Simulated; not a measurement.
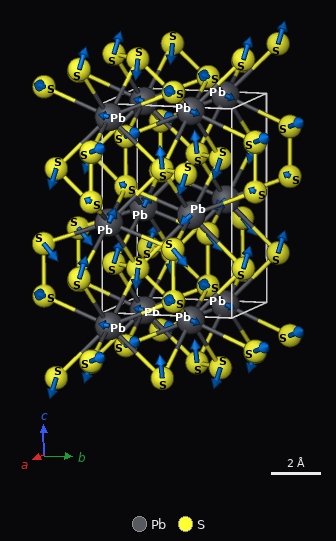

This is a relaxation of a crystal of PbS2 (built on the database structure type). The starting structure is drawn; blue arrows show the displacements (the part carried along by the change of the cell is left out), magnified 10 times.

Style: ball-and-stick. Shown: the cell of the calculation, reduced to other axes, repeated 2 × 1 × 1 with one cell outlined, slightly off an axis. Lengths and directions refer to the drawn axes.

Case: shaken.

All numbers below come from DFT, PBEsol, plane waves, PAW. Set-up: plane-wave cutoff 420 eV; k-point mesh 4 × 4 × 4; occupations fermi dirac; smearing width 0.05 eV; no spin polarisation; cell and atoms relaxed; force threshold 0.01 eV/Å; at most 120 steps.

> Atoms of which element are displaced furthest, and by how much?

Sulfur: up to 0.12 Å, against 0.07 Å for lead.

> What happened in the run?

The energy falls by 17.2 meV per atom in 9 accepted moves (13 points after the start). Largest force component: 0.83 eV/Å at the start, 0.0038 eV/Å at the end. The pressure goes from −2.83 to −0.01 GPa. The line search rejected the trial steps at points 7, 9, 11 of the run, counted from 0. The SCF was repeated once at an unchanged geometry on a basis and grid sized afresh for the cell, which shifted the energy by 0.1 meV per atom at most. The atom that moves furthest relative to the cell is an S atom (0.12 Å along [3 3 1]). By element the largest moves are S 0.12 Å, Pb 0.07 Å. The drawn cell changes as follows: a 5.720 → 5.685 Å (−0.6 %), b 5.820 → 5.685 Å (−2.3 %), c 8.727 → 8.579 Å (−1.7 %), α 89.7° → 90.0°, γ 81.7° → 82.0°; the volume changes by −4.5 %. Some distances before and after: Pb–S 3.155 → 3.008 Å, Pb–S 3.124 → 3.009 Å, S–S 2.192 → 2.084 Å, Pb–S 3.105 → 3.010 Å. Among the angles between lasting bonds that change: Pb–S–S 113.8° → 106.8°, S–S–Pb 109.3° → 115.4°, Pb–S–S 112.6° → 106.8°. The space group (tolerance 0.01 Å) goes from P1 (No. 1) to I4/m (No. 87).

The PBEsol relaxation behind this (12 atoms in its input) needed 3.3 min on one NVIDIA H100 GPU, with 2 threads of AMD EPYC 7R13 (Zen 3). The host was shared with other jobs. The program was a development build.
